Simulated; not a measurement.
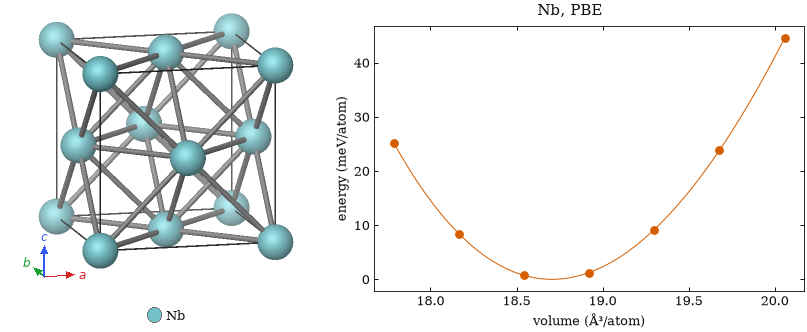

The figure shows the energy against volume for Nb, space group Fm-3m (No. 225). The conventional cell is drawn beside the plot.

Structure:
```yaml
crystal:
  lattice:
    - [0.00000, 2.11500, 2.11500]
    - [2.11500, 0.00000, 2.11500]
    - [2.11500, 2.11500, 0.00000]
  atoms:
    - { symbol: Nb, position: [0.00000, 0.00000, 0.00000] }
```

Method: all-electron LAPW DFT, no spin polarisation; energies at scaled volumes of the given cell, shape and fractions fixed, counted from the fit's minimum, third-order Birch-Murnaghan fit. Level: PBE.

- k mesh: 11×11×11
- occupations: Fermi–Dirac
- smearing width: 0.05 eV
- potentials: all electron LAPW, scalar relativistic
- program settings: basis error eV/atom 0.0005

From this curve and the settings, what does the calculation give for the pressure at the same points?

The pressure falls from 9.16 GPa at volume 17.79 Å³/atom to −9.96 GPa at 20.06 Å³/atom, and changes sign near 18.71 Å³/atom.

```json
{"volume (Å³/atom)": "17.79", "pressure (GPa)": "9.16"}
{"volume (Å³/atom)": "18.16", "pressure (GPa)": "5.12"}
{"volume (Å³/atom)": "18.54", "pressure (GPa)": "1.46"}
{"volume (Å³/atom)": "18.92", "pressure (GPa)": "-1.85"}
{"volume (Å³/atom)": "19.30", "pressure (GPa)": "-4.83"}
{"volume (Å³/atom)": "19.68", "pressure (GPa)": "-7.53"}
{"volume (Å³/atom)": "20.06", "pressure (GPa)": "-9.96"}
```

Cost: the PBE equation of state behind this needed 26 s on one thread of Arm Neoverse V2. The host was shared, and the program was a development build.
